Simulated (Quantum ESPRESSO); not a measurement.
SiC: single-point calculation

- system: SiC (P6₃mc, 4 atoms in the cell)
- method: Kohn-Sham DFT of a periodic cell, PBE, SG15 PBE 1.2, no spin polarisation (Quantum ESPRESSO 7.5)

The structure derives from an entry of the Crystallography Open Database.

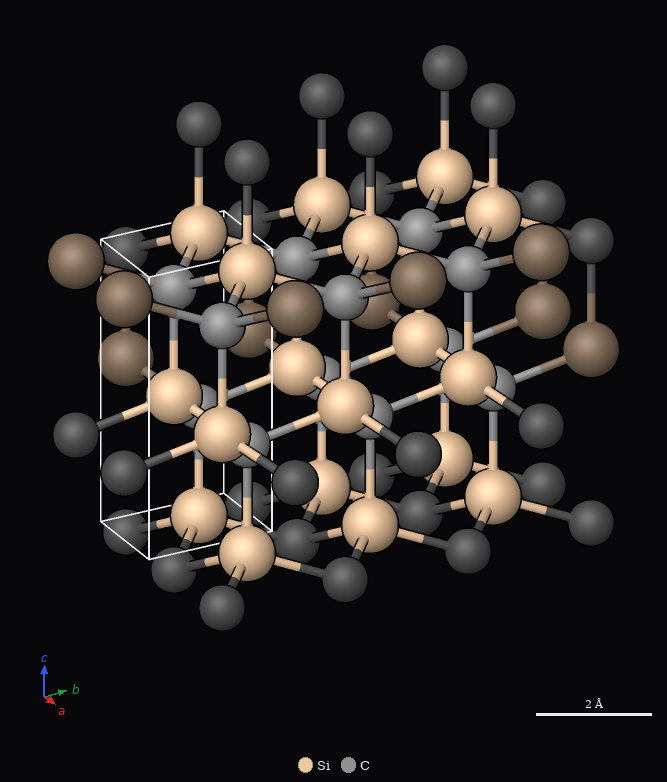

Figure 1. The structure (ball-and-stick view of the cell of the calculation, repeated 2 × 3 × 1, seen slightly off an axis; neighbours outside the cell are drawn fainter). Near neighbours in the crystal (not all of them lie inside the picture): Si has 4 C at 1.87 to 1.94 Å; C has 4 Si at 1.87 to 1.94 Å.

Results in brief

| quantity | value |
| --- | --- |
| outcome | converged |
| space group (tolerance 0.01 Å) | P6₃mc (186) |
| electrons treated | 16 |
| free energy | −525.4457 eV |
| Fermi energy | 10.935 eV |
| gap on the k-point mesh | 2.60 eV |
| pressure | 3.85 GPa |
| largest force (length of the vector) | 0.678 eV/Å |
| hardware | 2 threads of Arm Neoverse V1, 24 GiB of memory available, shared host |
| wall time | 3.2 s (CPU time 6.4 s) |
| peak memory | 0.12 GiB |

Points of doubt noted for this run: coarse mesh.

Input file
```
&CONTROL
  calculation = 'scf'
  prefix = 'pwscf'
  outdir = './tmp'
  pseudo_dir = './pseudo'
  tprnfor = .true.
  tstress = .true.
  disk_io = 'nowf'
/
&SYSTEM
  ibrav = 0
  nat = 4
  ntyp = 2
  ecutwfc = 70
  nbnd = 14
  occupations = 'smearing'
  smearing = 'fd'
  degauss = 0.00367493
/
&ELECTRONS
  conv_thr = 8d-10
  electron_maxstep = 120
  mixing_beta = 0.5
/
ATOMIC_SPECIES
Si    28.0850 Si_ONCV_PBE-1.2.upf
C     12.0110 C_ONCV_PBE-1.2.upf
CELL_PARAMETERS angstrom
   3.0760000000    0.0000000000    0.0000000000
  -1.5380000000    2.6638941420    0.0000000000
   0.0000000000    0.0000000000    5.0480000000
ATOMIC_POSITIONS crystal
Si     0.6666666667    0.3333333333    0.5000000000
Si     0.3333333333    0.6666666667    0.0000000000
C      0.6666666667    0.3333333333    0.8850000000
C      0.3333333333    0.6666666667    0.3850000000
K_POINTS automatic
4 4 2 0 0 0
```

Command:
```bash
OMP_NUM_THREADS=1 mpirun -n 2 pw.x -nk 2 -in pw.in > pw.out
```

What the program printed
```
This program is part of the open-source Quantum ESPRESSO suite
     for quantum simulation of materials; please cite
         "P. Giannozzi et al., J. Phys.:Condens. Matter 21 395502 (2009);
         "P. Giannozzi et al., J. Phys.:Condens. Matter 29 465901 (2017);
         "P. Giannozzi et al., J. Chem. Phys. 152 154105 (2020);
          URL
     in publications or presentations arising from this work. More details at

     Message from routine setup:
     using ibrav=0 with symmetry is DISCOURAGED, use correct ibrav instead

     K-points division:     npool     =       2
     Subspace diagonalization in iterative solution of the eigenvalue problem:
     a serial algorithm will be used

     G-vector sticks info
     --------------------
     sticks:   dense  smooth     PW     G-vecs:    dense   smooth      PW
     Sum         649     649    199                22119    22119    3513

     Using Slab Decomposition

     bravais-lattice index     =            0
     lattice parameter (alat)  =       5.8128  a.u.
     unit-cell volume          =     279.1382 (a.u.)^3
     number of atoms/cell      =            4
     number of atomic types    =            2
     number of electrons       =        16.00
     number of Kohn-Sham states=           14
     kinetic-energy cutoff     =      70.0000  Ry
     charge density cutoff     =     280.0000  Ry
     scf convergence threshold =      8.0E-10
     mixing beta               =       0.5000
     number of iterations used =            8  plain     mixing
     Exchange-correlation= PBE
                           (   1   4   3   4   0   0   0)

     celldm(1)=   5.812798  celldm(2)=   0.000000  celldm(3)=   0.000000
     celldm(4)=   0.000000  celldm(5)=   0.000000  celldm(6)=   0.000000

     crystal axes: (cart. coord. in units of alat)
               a(1) = (   1.000000   0.000000   0.000000 )
               a(2) = (  -0.500000   0.866025   0.000000 )
               a(3) = (   0.000000   0.000000   1.641092 )

     reciprocal axes: (cart. coord. in units 2 pi/alat)
               b(1) = (  1.000000  0.577350 -0.000000 )
               b(2) = (  0.000000  1.154701  0.000000 )
               b(3) = (  0.000000 -0.000000  0.609350 )

     PseudoPot. # 1 for Si read from file:
     Si_ONCV_PBE-1.2.upf
     Pseudo is Norm-conserving, Zval =  4.0
     Generated using ONCVPSP code by D. R. Hamann
     Using radial grid of  602 points,  4 beta functions with:
                l(1) =   0
                l(2) =   0
                l(3) =   1
                l(4) =   1

     PseudoPot. # 2 for C  read from file:
     C_ONCV_PBE-1.2.upf
     Pseudo is Norm-conserving, Zval =  4.0
     Generated using ONCVPSP code by D. R. Hamann
     Using radial grid of  602 points,  4 beta functions with:
                l(1) =   0
                l(2) =   0
                l(3) =   1
                l(4) =   1

     atomic species   valence    mass     pseudopotential
     Si                4.00    28.08500     Si( 1.00)
     C                 4.00    12.01100     C ( 1.00)

     12 Sym. Ops. (no inversion) found ( 6 have fractional translation)

   Cartesian axes

     site n.     atom                  positions (alat units)
         1        Si     tau(   1) = (   0.5000000   0.2886751   0.8205462  )
         2        Si     tau(   2) = (  -0.0000000   0.5773503   0.0000000  )
         3        C      tau(   3) = (   0.5000000   0.2886751   1.4523667  )
         4        C      tau(   4) = (  -0.0000000   0.5773503   0.6318205  )

     number of k points=     8  Fermi-Dirac smearing, width (Ry)=  0.0037
                       cart. coord. in units 2pi/alat
        k(    1) = (   0.0000000   0.0000000   0.0000000), wk =   0.0625000
        k(    2) = (   0.0000000   0.0000000  -0.3046751), wk =   0.0625000
        k(    3) = (   0.0000000   0.2886751   0.0000000), wk =   0.3750000
        k(    4) = (   0.0000000   0.2886751  -0.3046751), wk =   0.3750000
        k(    5) = (   0.0000000  -0.5773503   0.0000000), wk =   0.1875000
        k(    6) = (   0.0000000  -0.5773503  -0.3046751), wk =   0.1875000
        k(    7) = (   0.2500000   0.4330127   0.0000000), wk =   0.3750000
        k(    8) = (   0.2500000   0.4330127  -0.3046751), wk =   0.3750000

     Dense  grid:    22119 G-vectors     FFT dimensions: (  32,  32,  54)

     Initial potential from superposition of free atoms

     starting charge      15.8936, renormalised to      16.0000
     Starting wfcs are random

     Self-consistent Calculation

     iteration #  1     ecut=    70.00 Ry     beta= 0.50
     Davidson diagonalization with overlap
     ethr =  1.00E-02,  avg # of iterations =  8.8

     total energy              =     -38.46701261 Ry
     estimated scf accuracy    <       0.75303395 Ry

     iteration #  2     ecut=    70.00 Ry     beta= 0.50
     Davidson diagonalization with overlap
     ethr =  4.71E-03,  avg # of iterations =  2.0

     total energy              =     -38.61619200 Ry
     estimated scf accuracy    <       0.01853841 Ry

     iteration #  3     ecut=    70.00 Ry     beta= 0.50
     Davidson diagonalization with overlap
     ethr =  1.16E-04,  avg # of iterations =  7.2

     total energy              =     -38.61911877 Ry
     estimated scf accuracy    <       0.00483068 Ry

     iteration #  4     ecut=    70.00 Ry     beta= 0.50
     Davidson diagonalization with overlap
     ethr =  3.02E-05,  avg # of iterations =  4.0

     total energy              =     -38.61947055 Ry
     estimated scf accuracy    <       0.00063961 Ry

     iteration #  5     ecut=    70.00 Ry     beta= 0.50
     Davidson diagonalization with overlap
     ethr =  4.00E-06,  avg # of iterations =  5.6

     total energy              =     -38.61953208 Ry
     estimated scf accuracy    <       0.00004705 Ry

     iteration #  6     ecut=    70.00 Ry     beta= 0.50
     Davidson diagonalization with overlap
     ethr =  2.94E-07,  avg # of iterations =  2.0

     total energy              =     -38.61954979 Ry
     estimated scf accuracy    <       0.00000261 Ry

     iteration #  7     ecut=    70.00 Ry     beta= 0.50
     Davidson diagonalization with overlap
     ethr =  1.63E-08,  avg # of iterations =  1.9

     total energy              =     -38.61955001 Ry
     estimated scf accuracy    <       0.00000046 Ry

     iteration #  8     ecut=    70.00 Ry     beta= 0.50
     Davidson diagonalization with overlap
     ethr =  2.87E-09,  avg # of iterations =  2.0

     total energy              =     -38.61955010 Ry
     estimated scf accuracy    <       0.00000001 Ry

     iteration #  9     ecut=    70.00 Ry     beta= 0.50
     Davidson diagonalization with overlap
     ethr =  7.12E-11,  avg # of iterations =  3.6

     total energy              =     -38.61955011 Ry
     estimated scf accuracy    <       0.00000001 Ry

     iteration # 10     ecut=    70.00 Ry     beta= 0.50
     Davidson diagonalization with overlap
     ethr =  6.72E-11,  avg # of iterations =  1.8

     End of self-consistent calculation

          k = 0.0000 0.0000 0.0000 (  2779 PWs)   bands (ev):

    -5.9112  -2.4048   1.1114   8.2388   8.2388   9.5059   9.5059   9.7824
    14.4198  15.8315  16.3221  16.3221  17.3745  18.5093

          k = 0.0000 0.0000-0.3047 (  2798 PWs)   bands (ev):

    -4.7229  -4.7229   5.3475   5.3475   8.8234   8.8234   8.8234   8.8234
    15.5152  15.5152  16.9786  16.9786  16.9786  16.9786

          k = 0.0000 0.2887 0.0000 (  2761 PWs)   bands (ev):

    -4.8450  -1.5300   2.0442   4.4741   6.5816   7.0545   8.8676   8.8974
    13.6870  15.5127  16.7786  17.5114  17.7579  18.8698

          k = 0.0000 0.2887-0.3047 (  2746 PWs)   bands (ev):

    -3.6927  -3.6927   4.6326   4.6326   6.7383   6.7383   7.8396   7.8396
    14.1565  14.1566  16.9132  16.9132  19.2479  19.2479

          k = 0.0000-0.5774 0.0000 (  2758 PWs)   bands (ev):

    -2.5753  -1.1124   1.8093   3.2584   4.3761   6.2660   6.5411   8.3126
    12.3798  13.9741  16.5306  16.9973  19.5134  19.7495

          k = 0.0000-0.5774-0.3047 (  2756 PWs)   bands (ev):

    -1.7054  -1.7054   1.3497   1.3497   7.1179   7.1179   7.4611   7.4611
    12.9613  12.9613  14.7804  14.7804  20.1653  20.1653

          k = 0.2500 0.4330 0.0000 (  2756 PWs)   bands (ev):

    -2.9095  -0.6516   2.4426   3.5930   4.3348   4.8364   6.5860   7.1707
    12.9928  16.4137  17.3895  17.6198  18.6816  19.6962

          k = 0.2500 0.4330-0.3047 (  2758 PWs)   bands (ev):

    -1.9236  -1.9236   2.4948   2.4948   4.9710   4.9710   7.7202   7.7202
    14.4404  14.4404  16.5090  16.5090  18.9787  18.9787

     the Fermi energy is    10.9347 ev

!    total energy              =     -38.61955011 Ry
     estimated scf accuracy    <          1.6E-10 Ry
     smearing contrib. (-TS)   =      -0.00000000 Ry
     internal energy E=F+TS    =     -38.61955011 Ry

     The total energy is F=E-TS. E is the sum of the following terms:
     one-electron contribution =      10.58516226 Ry
     hartree contribution      =       4.78800344 Ry
     xc contribution           =     -12.20352661 Ry
     ewald contribution        =     -41.78918921 Ry

     convergence has been achieved in  10 iterations

     Forces acting on atoms (cartesian axes, Ry/au):

     atom    1 type  1   force =    -0.00000000    0.00000000    0.02636370
     atom    2 type  1   force =     0.00000000    0.00000000    0.02636370
     atom    3 type  2   force =     0.00000000    0.00000000   -0.02636370
     atom    4 type  2   force =     0.00000000    0.00000000   -0.02636370

     Total force =     0.052727     Total SCF correction =     0.000001

     Computing stress (Cartesian axis) and pressure

          total   stress  (Ry/bohr**3)                   (kbar)     P=       38.45
   0.00038132  -0.00000000   0.00000000           56.09       -0.00        0.00
   0.00000000   0.00038132   0.00000000            0.00       56.09        0.00
   0.00000000   0.00000000   0.00002157            0.00        0.00        3.17

=------------------------------------------------------------------------------=
   JOB DONE.
=------------------------------------------------------------------------------=
```

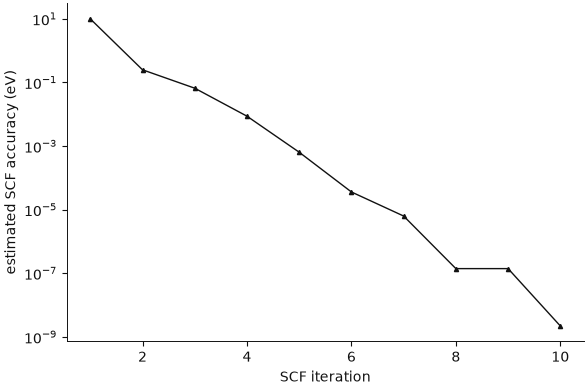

Figure 2. Convergence of the self-consistent field: estimated SCF accuracy against the iteration. The field takes 10 iterations in all.

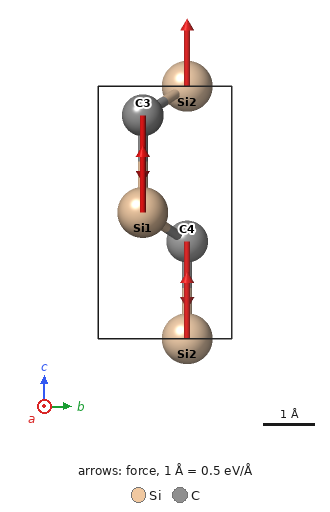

Figure 3. Forces on the atoms as red arrows (ball-and-stick view of the cell of the calculation, along the a axis; atoms are numbered from 1 in the order of the input). The largest act on Si1, Si2 (0.68 eV/Å); C3, C4 (0.68 eV/Å). The geometry is not a stationary point of this energy.
